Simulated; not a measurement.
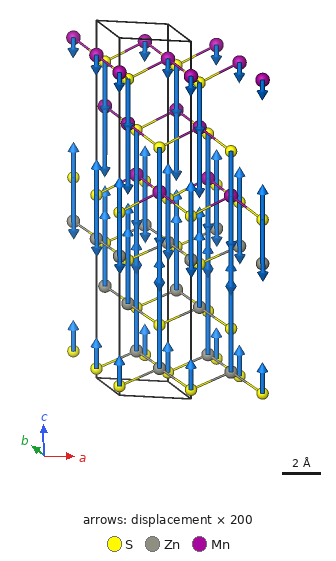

This is a relaxation of an interface cell of composition MnZnS₂. The starting structure is drawn; blue arrows show the displacements, 200 times their true length.

A ball-and-stick model of the cell of the calculation, reduced to other axes, repeated 2 × 2 × 1 with one cell outlined, seen slightly off an axis. Lengths and directions refer to the drawn axes.

Case: coherent stack.

Level of theory: DFT PBE, scalar-relativistic, plane waves, PAW.

Input
```yaml
crystal:
  lattice:
    - [3.848872699, 0.0, 0.0]
    - [-1.9244363495, 3.3332215333, 0.0]
    - [11.5467683356, -6.6665298068, 19.4614646672]
  atoms:
    - { symbol: S, position: [0.9486157374, 0.0513842626, 0.025691797] }
    - { symbol: Zn, position: [0.2012091998, -0.2012091998, 0.0660612072] }
    - { symbol: S, position: [0.9589895872, 0.0410104128, 0.1871694377] }
    - { symbol: Zn, position: [0.2115830496, -0.2115830496, 0.2275388479] }
    - { symbol: S, position: [0.969363437, 0.030636563, 0.3486470784] }
    - { symbol: Zn, position: [0.2219568994, -0.2219568994, 0.3890164886] }
    - { symbol: S, position: [0.9764084845, 0.0235915155, 0.5117863299], spin: 0.13 }
    - { symbol: Mn, position: [0.2149118519, -0.2149118519, 0.5592105705], spin: 4.52 }
    - { symbol: S, position: [0.9660346347, 0.0339653653, 0.6836420225], spin: 0.13 }
    - { symbol: Mn, position: [0.2045380021, -0.2045380021, 0.7310662632], spin: 4.52 }
    - { symbol: S, position: [0.9556607849, 0.0443392151, 0.8554977151], spin: 0.13 }
    - { symbol: Mn, position: [0.1941641523, -0.1941641523, 0.9029219558], spin: 4.52 }
basis:
  ecutwfc: 420
kpoints:
  mp_grid: { grid: [9, 9, 2] }
hamiltonian:
  xc: pbe
scf:
  occupations: { method: gaussian, width: 0.1 }
output:
  forces: true
  stress: true
  eigenvalues: true
  populations: true
magnetization:
  spin_polarized: true
relax:
  adjacent_minimum: "off"
  f_tol: 0.02
  max_steps: 70
  cell: { fix: [a, b, gamma], stress_tol: 0.15 }
```

Command:
```bash
dft run input.yaml --threads 2 --pin off --max-ram 5120MiB --backend cpu --events-out ev --progress --plain --runs-dir out
```

> Describe the change and its energy.

The largest moves relative to the cell, 0.027 Å, are those of Mn8 and S9. S9 goes along −c. By element the largest moves are S 0.027 Å, Mn 0.027 Å, Zn 0.026 Å. The volume changes by +0.1 %, with a = b unchanged at 3.849 Å, c 19.461 → 19.483 Å (+0.1 %). Near-neighbour distances that change, for instance: Zn6–S7 2.389 → 2.353 Å, S1–Mn12 2.389 → 2.406 Å, Mn10–S11 2.422 → 2.429 Å, S1–Zn2 2.357 → 2.363 Å. The energy falls by 5.8 meV per cell of the calculation in 2 accepted moves (3 points after the start). Largest force component: 0.16 eV/Å at the start, 0.02 eV/Å at the end. The pressure goes from 1.16 to 1.09 GPa. The SCF was repeated once at an unchanged geometry on a basis and grid sized afresh for the cell, which shifted the energy by 0.1 meV per cell of the calculation at most. The run may lie on a higher electronic state than the lowest, so the end point isn't shown to be the ground-state structure. Cost: 4.9 min on 2 threads of Intel(R) Xeon(R) 6975P-C (Granite Rapids), on a shared host, peak memory 1.6 GiB.
